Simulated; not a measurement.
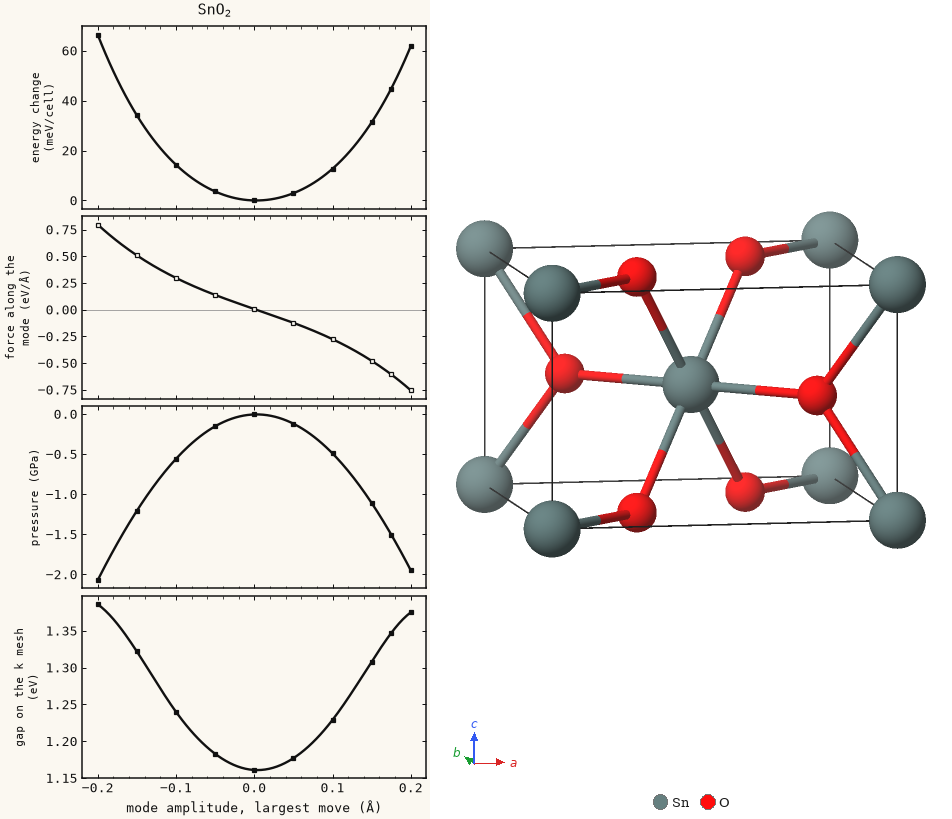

Plotted: energy change, force along the mode, pressure and gap on the k mesh against mode amplitude for SnO₂, space group P4_2/mnm (No. 136). The cell is drawn beside the plot.

The given structure:
```xyz
6
Lattice="4.7213 0.0000 0.0000 0.0000 4.7242 0.0000 0.0000 0.0000 3.1900" Properties=species:S:1:pos:R:3 pbc="T T T"
Sn    2.3606    2.3621    1.5950
Sn    0.0000    0.0000    0.0000
O     1.4427    1.4483    0.0000
O     3.8033    0.9138    1.5950
O     0.9180    3.8104    1.5950
O     3.2786    3.2759    0.0000
```

Displacement pattern for amplitude 1 (x, y, z for each atom, in the order of the cell):
| atom | x | y | z |
| --- | --- | --- | --- |
| Sn1 | 0.00 | 0.00 | 0.00 |
| Sn2 | 0.00 | 0.00 | 0.00 |
| O3 | 0.71 | −0.71 | 0.00 |
| O4 | 0.71 | 0.71 | 0.00 |
| O5 | −0.71 | −0.71 | 0.00 |
| O6 | −0.71 | 0.71 | 0.00 |

Method: a normal mode of the cell frozen into a crystal at growing amplitude, by plane-wave density functional theory with PAW datasets, free energies less that of the undisturbed cell, pressure positive in compression; scalar-relativistic. Level: LDA, no spin polarisation.

- wave cutoff: 420 eV
- k mesh: 6×6×8
- occupations: Gaussian
- smearing width: 0.05 eV
- k shift: (0, 0, 0) (mesh steps)
- start: relaxed

**Is the starting structure at a minimum along this coordinate?**

Yes: the energy rises on both sides of the starting structure, which is therefore a minimum along this path.

**What does the force along the mode do across the range?**

It falls from 0.80 eV/Å at mode amplitude −0.200 Å to −0.76 eV/Å at 0.200 Å, and changes sign near 0.003 Å.

**How does the pressure vary with mode amplitude?**

It goes from −2.072 GPa at mode amplitude −0.200 Å to −1.949 GPa at 0.200 Å, not monotonically, with a high of −0.005 GPa at 0.000 Å.

**Does the gap close anywhere in the range?**

It stays open and runs from 1.386 eV at mode amplitude −0.200 Å to 1.375 eV at 0.200 Å, with its least value, 1.161 eV, at 0.000 Å.

Time and hardware: 10 of the runs behind this (LDA single point; inputs of 6 atoms) needed 3.1 to 20 s of wall time each (median 3.4 s), on 1 to 2 threads of Intel Xeon at 2.5 GHz (Skylake/Cascade Lake) or virtual AMD Turin (Zen 5). Launch command of the longest: `dft run input.yaml --threads 1 --pin off --max-ram 2560MiB --backend cpu --events-out ev --progress --plain --runs-dir out`. The hosts were shared, so the times are rough. The program was a development build.
